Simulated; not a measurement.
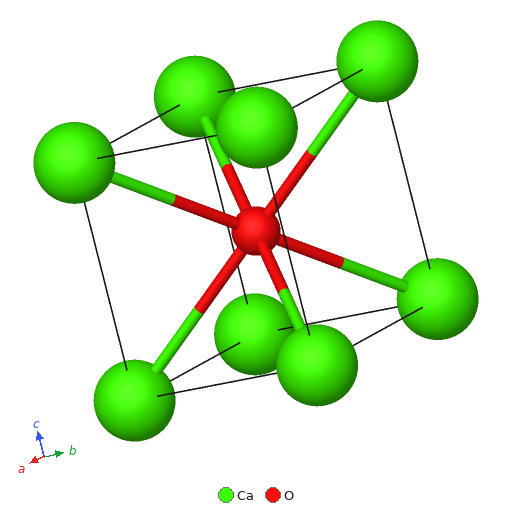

System: CaO, space group Fm-3m (No. 225). The picture shows the cell.

Structure:
```xyz
2
Lattice="0.0000 2.4490 2.4490 2.4490 0.0000 2.4490 2.4490 2.4490 0.0000" Properties=species:S:1:pos:R:3 pbc="T T T"
Ca    0.0000    0.0000    0.0000
O     2.4490    2.4490    2.4490
```

Computed with an electronic-structure code: all atoms of one element of a crystal moved along a line, all else fixed, by plane-wave density functional theory with PAW datasets, free energies less that of the undisturbed cell, pressure positive in compression; scalar-relativistic. Level: LDA, no spin polarisation.

wave cutoff 420 eV; k mesh 8×8×8; occupations Gaussian; smearing width 0.05 eV; k shift (0, 0, 0) (mesh steps); start as given; moved element Ca; direction (1, 0, 0) (Cartesian unit vector).

The points at displacement −0.375, −0.125, 0.25 and 0.5 follow from computed ones by symmetry.

Predict the energy change, force along the direction (sum over moved atoms) and pressure against displacement. The displacement takes the values −0.5000, −0.3750, −0.2500, −0.1250, 0.0000, 0.0625, 0.1250, 0.1875, 0.2500, 0.3125, 0.3750, 0.4375, 0.5000 Å.

The energy rises on both sides of the starting structure, which is therefore a minimum along this path. The energy change is 0.4884 eV/cell at displacement −0.5000 Å and 0.4884 eV/cell at 0.5000 Å; the lowest computed point is at displacement 0.0000 Å (0.0000 eV/cell). The force along the direction (sum over moved atoms) falls from 3.13 eV/Å at displacement −0.5000 Å to −3.13 eV/Å at 0.5000 Å, and changes sign near 0.00 Å. The pressure goes from −0.1 GPa at displacement −0.5000 Å to −0.1 GPa at 0.5000 Å, not monotonically, with a low of −11.8 GPa at 0.0000 Å. The harmonic force constant k (E = k x²/2 near the start) is 1.69 eV/Å².

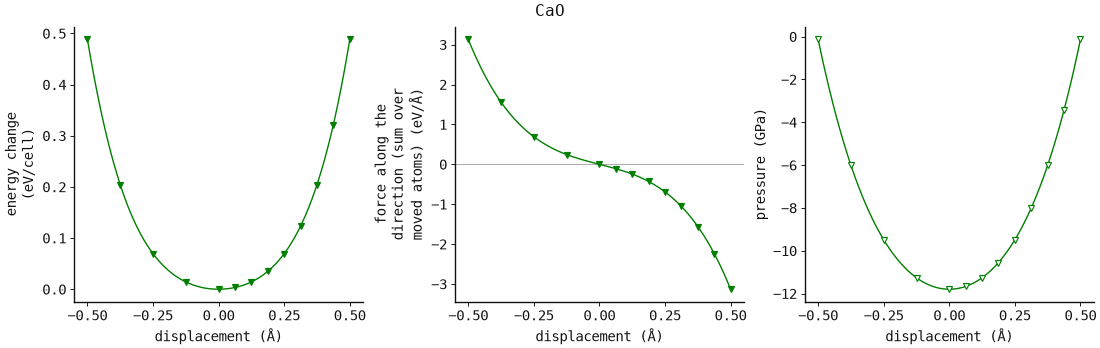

Limits of the calculation: reference crystal is not relaxed.

Timing: 9 of the runs behind this (LDA single point; inputs of 2 atoms) needed 0.81 to 2.1 s of wall time each (median 2 s), on one thread (processor not recorded). Launch command: `dft run input.yaml --threads 1 --pin off --max-ram 1228MiB --backend cpu --events-out ev --progress --plain --runs-dir out`. The program was a development build.
